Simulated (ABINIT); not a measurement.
**Optical-spectrum calculation of MoS2 (part 2 of 2)**

MoS2 (P-3m1, 3 atoms in the cell); Kohn-Sham DFT of a periodic cell, LDA, PseudoDojo NC SR LDA v0.4.1 standard, no spin polarisation (ABINIT 10.8.3); cutoff 952.4 eV, 10×10×4 k-mesh, fermi-dirac of 0.05 eV. The structure derives from a Materials Project entry.

Geometry of the input (Å; fractional positions):
```
3.2275  0.0000  0.0000
-1.6137  2.7951  0.0000
0.0000  0.0000  6.3125
Mo 0.0000  0.0000  0.5000
S  0.6667  0.3333  0.7447
S  0.3333  0.6667  0.2553
```

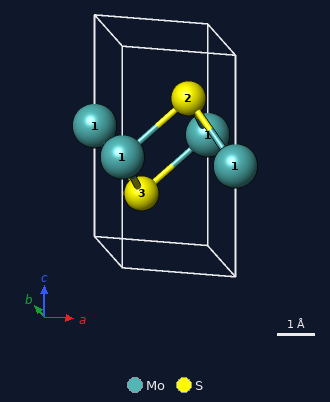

*The structure (ball-and-stick view of the cell of the calculation, seen slightly off an axis; atoms are numbered from 1 in the order of the input). An atom can appear more than once, as a periodic image.*

Log, continued
```
--- !ResultsGS
iteration_state: {dtset: 1, }
comment   : Summary of ground state results
lattice_vectors:
- [  6.0990241,   0.0000000,   0.0000000, ]
- [ -3.0495121,   5.2819098,   0.0000000, ]
- [  0.0000000,   0.0000000,  11.9288459, ]
lattice_lengths: [   6.09902,    6.09902,   11.92885, ]
lattice_angles: [ 90.000,  90.000, 120.000, ] # degrees, (23, 13, 12)
lattice_volume:   3.8428175E+02
convergence: {deltae:  3.155E-12, res2:  3.351E-13, residm:  6.916E-06, diffor: null, }
etotal    :  -9.25614341E+01
entropy   :   0.00000000E+00
fermie    :   2.81384938E-01
cartesian_stress_tensor: # hartree/bohr^3
- [  2.46406804E-04,   0.00000000E+00,   0.00000000E+00, ]
- [  0.00000000E+00,   2.46406804E-04,   0.00000000E+00, ]
- [  0.00000000E+00,   0.00000000E+00,   1.26576518E-04, ]
pressure_GPa:  -6.0744E+00
xred      :
- [  0.0000E+00,   0.0000E+00,   5.0000E-01, Mo]
- [  6.6667E-01,   3.3333E-01,   7.4468E-01,  S]
- [  3.3333E-01,   6.6667E-01,   2.5532E-01,  S]
cartesian_forces: # hartree/bohr
- [ -2.94325254E-28,  -3.39857529E-29,  -0.00000000E+00, ]
- [  4.12055355E-28,   5.77757799E-28,  -2.99614339E-03, ]
- [ -1.17730101E-28,  -5.43772046E-28,   2.99614339E-03, ]
force_length_stats: {min:   2.96280925E-28, max:   2.99614339E-03, mean:   1.99742893E-03, }
...

 Integrated electronic density in atomic spheres:
 ------------------------------------------------
 Atom  Sphere_radius  Integrated_density
    1        2.00000         10.49428499
    2        2.00000          3.89699996
    3        2.00000          3.89699996
================================================================================

 ----iterations are completed or convergence reached----

 Mean square residual over all n,k,spin=   10.941E-09; max=  69.159E-07
 reduced coordinates (array xred) for    3 atoms
       0.000000000000      0.000000000000      0.500000000000
       0.666666666667      0.333333333333      0.744680680000
       0.333333333333      0.666666666667      0.255319320000
 rms dE/dt=  1.6848E-02; max dE/dt=  3.5741E-02; dE/dt below (all hartree)
    1       0.000000000000      0.000000000000      0.000000000000
    2      -0.000000000000     -0.000000000000      0.035740532906
    3      -0.000000000000      0.000000000000     -0.035740532906

 cartesian coordinates (angstrom) at end:
    1      0.00000000000000     0.00000000000000     3.15623671000000
    2      1.61373228080000     0.93168876670000     4.70077699888753
    3      0.00000000000000     1.86337753340000     1.61169642111247

 cartesian forces (hartree/bohr) at end:
    1     -0.00000000000000    -0.00000000000000    -0.00000000000000
    2      0.00000000000000     0.00000000000000    -0.00299614338912
    3     -0.00000000000000    -0.00000000000000     0.00299614338912
 frms,max,avg= 1.4123955E-03 2.9961434E-03   0.000E+00  0.000E+00  0.000E+00 h/b

 cartesian forces (eV/Angstrom) at end:
    1     -0.00000000000000    -0.00000000000000    -0.00000000000000
    2      0.00000000000000     0.00000000000000    -0.15406788762867
    3     -0.00000000000000    -0.00000000000000     0.15406788762867
 frms,max,avg= 7.2628299E-02 1.5406789E-01   0.000E+00  0.000E+00  0.000E+00 e/A
 length scales=  1.889726125908  1.889726125908  1.889726125908 bohr
              =  1.000000000000  1.000000000000  1.000000000000 angstroms
 Fermi (or HOMO) energy (hartree) =   0.28138   Average Vxc (hartree)=  -0.40088
 Eigenvalues (hartree) for nkpt=  44  k points:
 kpt#   1, nband= 17, wtk=  0.00500, kpt=  0.0000  0.0000  0.1250 (reduced coord)
  -1.98568   -1.03349   -1.03211   -1.03211   -0.26249   -0.21090    0.03746    0.13161
   0.13161    0.19901    0.24423    0.24423    0.25100    0.26900    0.26900    0.39809
   0.39809
      occupation numbers for kpt#   1
   2.00000    2.00000    2.00000    2.00000    2.00000    2.00000    2.00000    2.00000
   2.00000    2.00000    2.00000    2.00000    2.00000    1.99764    1.99764    0.00000
   0.00000
 prteigrs : prtvol=0 or 1, do not print more k-points.

--- !EnergyTerms
iteration_state     : {dtset: 1, }
comment             : Components of total free energy in Hartree
kinetic             :  2.99236772626966E+01
hartree             :  2.89187292672608E+01
xc                  : -1.65797109762519E+01
Ewald energy        : -5.70820386251232E+01
psp_core            :  2.24396445546083E+00
local_psp           : -9.16445730575352E+01
non_local_psp       :  1.16588467720612E+01
internal            : -9.25611049014310E+01
'-kT*entropy'       : -3.29192117656464E-04
total_energy        : -9.25614340935487E+01
total_energy_eV     : -2.51872493460147E+03
band_energy         : -8.95706328845321E+00
...

 Cartesian components of stress tensor (hartree/bohr^3)
  sigma(1 1)=  2.46406804E-04  sigma(3 2)=  0.00000000E+00
  sigma(2 2)=  2.46406804E-04  sigma(3 1)=  0.00000000E+00
  sigma(3 3)=  1.26576518E-04  sigma(2 1)=  0.00000000E+00

-Cartesian components of stress tensor (GPa)         [Pressure= -6.0744E+00 GPa]
- sigma(1 1)=  7.24953845E+00  sigma(3 2)=  0.00000000E+00
- sigma(2 2)=  7.24953846E+00  sigma(3 1)=  0.00000000E+00
- sigma(3 3)=  3.72400974E+00  sigma(2 1)=  0.00000000E+00

================================================================================
== DATASET  2 ==================================================================

--- !DatasetInfo
iteration_state: {dtset: 2, }
dimensions: {natom: 3, nkpt: 44, mband: 25, nsppol: 1, nspinor: 1, nspden: 1, mpw: 3812, }
cutoff_energies: {ecut:  35.0, pawecutdg:  -1.0, }
electrons: {nelect:   2.60000000E+01, charge:   0.00000000E+00, occopt:   3.00000000E+00, tsmear:   1.83747000E-03, }
meta: {optdriver: 0, ionmov: 0, optcell: 0, iscf: -3, paral_kgb: 0, }
...

 mkfilename : getden/=0, take file _DEN from output of DATASET   1.

 Exchange-correlation functional for the present dataset will be:
  LDA: Perdew-Wang 92 LSD fit to Ceperley-Alder data - ixc=7
  J.P.Perdew and Y.Wang, PRB 45, 13244 (1992)

 Real(R)+Recip(G) space primitive vectors, cartesian coordinates (Bohr,Bohr^-1):
 R(1)=  6.0990241  0.0000000  0.0000000  G(1)=  0.1639607  0.0946627  0.0000000
 R(2)= -3.0495121  5.2819098  0.0000000  G(2)=  0.0000000  0.1893255  0.0000000
 R(3)=  0.0000000  0.0000000 11.9288459  G(3)=  0.0000000  0.0000000  0.0838304
 Unit cell volume ucvol=  3.8428175E+02 bohr^3
 Angles (23,13,12)=  9.00000000E+01  9.00000000E+01  1.20000000E+02 degrees

 getcut: wavevector=  0.0000  0.0000  0.0000  ngfft=  36  36  64
         ecut(hartree)=     35.000   => boxcut(ratio)=   2.01457
--------------------------------------------------------------------------------

================================================================================

--- !BeginCycle
iteration_state: {dtset: 2, }
solver: {iscf: -3, nstep: 120, nline: 4, wfoptalg: 0, }
tolerances: {tolwfr: 1.00E-12, }
...

     iter   Etot(hartree)      deltaE(h)  residm     vres2
 Non-SCF case, kpt    1 (  0.00000  0.00000  0.12500), residuals and eigenvalues=
  9.74E-13  2.51E-13  2.07E-13  5.76E-13  3.24E-13  6.67E-13  3.61E-13  3.69E-13
  8.34E-13  4.91E-13  8.63E-13  8.99E-13  5.89E-13  9.43E-13  5.24E-13  4.83E-13
  7.07E-13  8.08E-13  5.58E-13  7.34E-13  6.04E-13  2.38E-12  2.73E-05  2.48E-08
  1.75E-04
 -1.9857E+00 -1.0335E+00 -1.0321E+00 -1.0321E+00 -2.6249E-01 -2.1090E-01
  3.7458E-02  1.3161E-01  1.3161E-01  1.9901E-01  2.4423E-01  2.4423E-01
  2.5100E-01  2.6900E-01  2.6900E-01  3.9809E-01  3.9809E-01  4.9504E-01
  5.0988E-01  6.2669E-01  6.2669E-01  6.4177E-01  7.3622E-01  7.4507E-01
  7.4828E-01
 prteigrs : prtvol=0 or 1, do not print more k-points.

--- !ResultsGS
iteration_state: {dtset: 2, }
comment   : Summary of ground state results
lattice_vectors:
- [  6.0990241,   0.0000000,   0.0000000, ]
- [ -3.0495121,   5.2819098,   0.0000000, ]
- [  0.0000000,   0.0000000,  11.9288459, ]
lattice_lengths: [   6.09902,    6.09902,   11.92885, ]
lattice_angles: [ 90.000,  90.000, 120.000, ] # degrees, (23, 13, 12)
lattice_volume:   3.8428175E+02
convergence: {deltae:  0.000E+00, res2:  0.000E+00, residm:  9.989E-13, diffor:  0.000E+00, }
etotal    :  -9.25614341E+01
entropy   :   0.00000000E+00
fermie    :   2.81384936E-01
cartesian_stress_tensor: null
pressure_GPa: null
xred      :
- [  0.0000E+00,   0.0000E+00,   5.0000E-01, Mo]
- [  6.6667E-01,   3.3333E-01,   7.4468E-01,  S]
- [  3.3333E-01,   6.6667E-01,   2.5532E-01,  S]
cartesian_forces: null
force_length_stats: {min: null, max: null, mean: null, }
...

 Integrated electronic density in atomic spheres:
 ------------------------------------------------
 Atom  Sphere_radius  Integrated_density
    1        2.00000         10.49428500
    2        2.00000          3.89699996
    3        2.00000          3.89699996
================================================================================

 ----iterations are completed or convergence reached----

 Mean square residual over all n,k,spin=   54.811E-14; max=  99.886E-14
 reduced coordinates (array xred) for    3 atoms
       0.000000000000      0.000000000000      0.500000000000
       0.666666666667      0.333333333333      0.744680680000
       0.333333333333      0.666666666667      0.255319320000

 cartesian coordinates (angstrom) at end:
    1      0.00000000000000     0.00000000000000     3.15623671000000
    2      1.61373228080000     0.93168876670000     4.70077699888753
    3      0.00000000000000     1.86337753340000     1.61169642111247
 length scales=  1.889726125908  1.889726125908  1.889726125908 bohr
              =  1.000000000000  1.000000000000  1.000000000000 angstroms
 Eigenvalues (hartree) for nkpt=  44  k points:
 kpt#   1, nband= 25, wtk=  0.00500, kpt=  0.0000  0.0000  0.1250 (reduced coord)
  -1.98568   -1.03349   -1.03211   -1.03211   -0.26249   -0.21090    0.03746    0.13161
   0.13161    0.19901    0.24423    0.24423    0.25100    0.26900    0.26900    0.39809
   0.39809    0.49504    0.50988    0.62669    0.62669    0.64177    0.73622    0.74507
   0.74828
      occupation numbers for kpt#   1
   2.00000    2.00000    2.00000    2.00000    2.00000    2.00000    2.00000    2.00000
   2.00000    2.00000    2.00000    2.00000    2.00000    1.99764    1.99764    0.00000
   0.00000    0.00000    0.00000    0.00000    0.00000    0.00000    0.00000    0.00000
   0.00000
 prteigrs : prtvol=0 or 1, do not print more k-points.

--- !EnergyTerms
iteration_state     : {dtset: 2, }
comment             : Components of total free energy in Hartree
kinetic             :  2.99236773906708E+01
hartree             :  2.89187292672608E+01
xc                  : -1.65797109762519E+01
Ewald energy        : -5.70820386251232E+01
psp_core            :  2.24396445546083E+00
local_psp           : -9.16445730575352E+01
non_local_psp       :  1.16588467458120E+01
internal            : -9.25611047997060E+01
'-kT*entropy'       : -3.29192123113557E-04
total_energy        : -9.25614339918291E+01
...

--- !EnergyTermsDC
iteration_state     : {dtset: 2, }
comment             : '"Double-counting" decomposition of free energy'
band_energy         : -8.95706335138956E+00
Ewald energy        : -5.70820386251232E+01
psp_core            :  2.24396445546083E+00
xc_dc               : -2.87659673803788E+01
internal            : -9.25611049014307E+01
'-kT*entropy'       : -3.29192123113557E-04
total_energy_dc     : -9.25614340935538E+01
...

================================================================================
== DATASET  3 ==================================================================

--- !DatasetInfo
iteration_state: {dtset: 3, }
dimensions: {natom: 3, nkpt: 44, mband: 21, nsppol: 1, nspinor: 1, nspden: 1, mpw: 3812, }
cutoff_energies: {ecut:  35.0, pawecutdg:  -1.0, }
electrons: {nelect:   2.60000000E+01, charge:   0.00000000E+00, occopt:   3.00000000E+00, tsmear:   1.83747000E-03, }
meta: {optdriver: 8, wfk_task: 7, }
...

 mkfilename : getwfk/=0, take file _WFK from output of DATASET   2.

 Exchange-correlation functional for the present dataset will be:
  LDA: Perdew-Wang 92 LSD fit to Ceperley-Alder data - ixc=7
  J.P.Perdew and Y.Wang, PRB 45, 13244 (1992)

--------------------------------------------------------------------------------

 Computation of velocity matrix elements (DDK)

 Parameters extracted from the Abinit header:
    ecut:     35.0
    nkpt:    400
    mband:   25
    nsppol:  1
    nspinor: 1
    useylm:  0
    inclvkb: 2
    bmin: 1, bmax: 25
    Computing diagonal and off-diagonal matrix elements
    Between band index bmin: 1, bmax: 25

== END DATASET(S) ==============================================================
================================================================================

 -outvars: echo values of variables after computation  --------
            acell      1.8897261259E+00  1.8897261259E+00  1.8897261259E+00 Bohr
           etotal1    -9.2561434094E+01
           etotal2    -9.2561434094E+01
           etotal3     0.0000000000E+00
            fcart1    -2.9432525356E-28 -3.3985752875E-29 -0.0000000000E+00
                       4.1205535498E-28  5.7775779888E-28 -2.9961433891E-03
                      -1.1773010142E-28 -5.4377204600E-28  2.9961433891E-03
            fcart3     0.0000000000E+00  0.0000000000E+00  0.0000000000E+00
                       0.0000000000E+00  0.0000000000E+00  0.0000000000E+00
                       0.0000000000E+00  0.0000000000E+00  0.0000000000E+00
            rprim      3.2274645616E+00  0.0000000000E+00  0.0000000000E+00
                      -1.6137322808E+00  2.7950663001E+00  0.0000000000E+00
                       0.0000000000E+00  0.0000000000E+00  6.3124734200E+00
           strten1     2.4640680366E-04  2.4640680392E-04  1.2657651842E-04
                       0.0000000000E+00  0.0000000000E+00  0.0000000000E+00
           strten3     0.0000000000E+00  0.0000000000E+00  0.0000000000E+00
                       0.0000000000E+00  0.0000000000E+00  0.0000000000E+00
           xangst      0.0000000000E+00  0.0000000000E+00  3.1562367100E+00
                       1.6137322808E+00  9.3168876670E-01  4.7007769989E+00
                       2.7610810845E-16  1.8633775334E+00  1.6116964211E+00
             xred      0.0000000000E+00  0.0000000000E+00  5.0000000000E-01
                       6.6666666667E-01  3.3333333333E-01  7.4468068000E-01
                       3.3333333333E-01  6.6666666667E-01  2.5531932000E-01
 Calculation completed.
```

Key numbers

| quantity | value |
| --- | --- |
| outcome | converged |
| space group (tolerance 0.01 Å) | P-3m1 (164) |
| electrons treated | 26 |
| free energy | −2518.7249 eV |
| Fermi energy | 7.657 eV |
| pressure | −6.07 GPa |
| largest force (length of the vector) | 0.154 eV/Å |
| hardware | 1 thread of Arm Neoverse V1, 112 GiB of memory available, shared host |

Notes

Points of doubt noted for this run: no intraband term. The cell is under a tension of 6.1 GPa at this level, so it is not at its volume of zero pressure.
